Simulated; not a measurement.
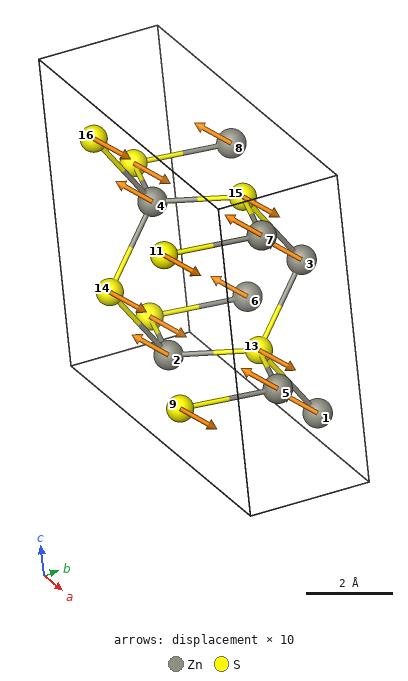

A relaxation of a crystal of ZnS (set up in P1). The starting structure is drawn; orange arrows show the displacements, 10 times their true length.

Style: ball-and-stick. Shown: the cell of the calculation, slightly off an axis.

Case: all Zn atoms moved 0.2 Å in one direction; relaxed back.

These are results of DFT PBE, scalar-relativistic, plane waves, PAW, not measurements.

The input:
```yaml
crystal:
  lattice:
    - [3.8454929892, 0.0, -6.3053333033]
    - [3.8454929892, 0.0, 6.3053333033]
    - [-3.8454929892, -6.6605892375, 0.0]
  atoms:
    - { symbol: Zn, position: [0.8445410717, 0.8462952219, 0.1655359742] }
    - { symbol: Zn, position: [0.3445410717, 0.3462952219, 0.1655359742] }
    - { symbol: Zn, position: [0.8445410717, 0.8462952219, 0.6655359742] }
    - { symbol: Zn, position: [0.3445410717, 0.3462952219, 0.6655359742] }
    - { symbol: Zn, position: [0.927874405, 0.4296285552, 0.3322026408] }
    - { symbol: Zn, position: [0.427874405, 0.9296285552, 0.3322026408] }
    - { symbol: Zn, position: [0.927874405, 0.4296285552, 0.8322026408] }
    - { symbol: Zn, position: [0.427874405, 0.9296285552, 0.8322026408] }
    - { symbol: S, position: [0.629625595, 0.0128714448, 0.1677973592] }
    - { symbol: S, position: [0.129625595, 0.5128714448, 0.1677973592] }
    - { symbol: S, position: [0.629625595, 0.0128714448, 0.6677973592] }
    - { symbol: S, position: [0.129625595, 0.5128714448, 0.6677973592] }
    - { symbol: S, position: [0.7129589283, 0.5962047781, 0.3344640258] }
    - { symbol: S, position: [0.2129589283, 0.0962047781, 0.3344640258] }
    - { symbol: S, position: [0.7129589283, 0.5962047781, 0.8344640258] }
    - { symbol: S, position: [0.2129589283, 0.0962047781, 0.8344640258] }
basis:
  ecutwfc: 420
kpoints:
  mp_grid: { grid: [4, 4, 4] }
hamiltonian:
  xc: pbe
scf:
  occupations: { method: gaussian, width: 0.05 }
output:
  forces: true
  stress: true
  eigenvalues: true
relax:
  adjacent_minimum: "off"
  f_tol: 0.01
  max_steps: 80
  cell: { stress_tol: 0.1 }
```

Command:
```bash
dft run input.yaml --threads 2 --pin off --max-ram 5120MiB --backend cpu --events-out ev --progress --plain --runs-dir out
```

Q: What did the optimiser do to the structure, and how much energy did it gain?

A: After 3 accepted moves (4 points after the start) the energy has fallen by 61.0 meV per atom. The largest force component goes from 1.3 to 0.00034 eV/Å. Pressure: 1.41 GPa at the start and 0.00 GPa at the end. At 1 point the geometry stayed and the basis and grid were re-selected for the new cell (energy shift of less than 0.05 meV per atom at most each time). The largest moves relative to the cell, 0.10 Å, are those of 16 atoms (Zn1, Zn2, Zn3, Zn4 and others). S10 goes roughly along [3 2 0]. Largest moves by element: S 0.10 Å, Zn 0.10 Å. The drawn cell changes at constant volume: a 7.385 → 7.386 Å (0.0 %), b unchanged at 7.385 Å, c 7.691 → 7.690 Å (0.0 %). Among the contacts that change: Zn5–S10 2.178 → 2.357 Å, Zn1–S14 2.193 → 2.357 Å, Zn1–S13 2.511 → 2.357 Å, Zn5–S9 2.498 → 2.357 Å. Among the angles between lasting bonds that change: S13–Zn2–S16 116.2° → 109.3°, Zn2–S13–Zn3 116.2° → 109.3°, S10–Zn2–S14 103.0° → 109.6°. Within 0.06 Å the space group is Cc at the start and P6_3mc at the end; at a tighter tolerance small leftover displacements or strains of the cell lower it. The run took 2.2 min on 2 threads of Intel(R) Xeon(R) 6975P-C (Granite Rapids), on a shared host, peak memory 1.1 GiB.
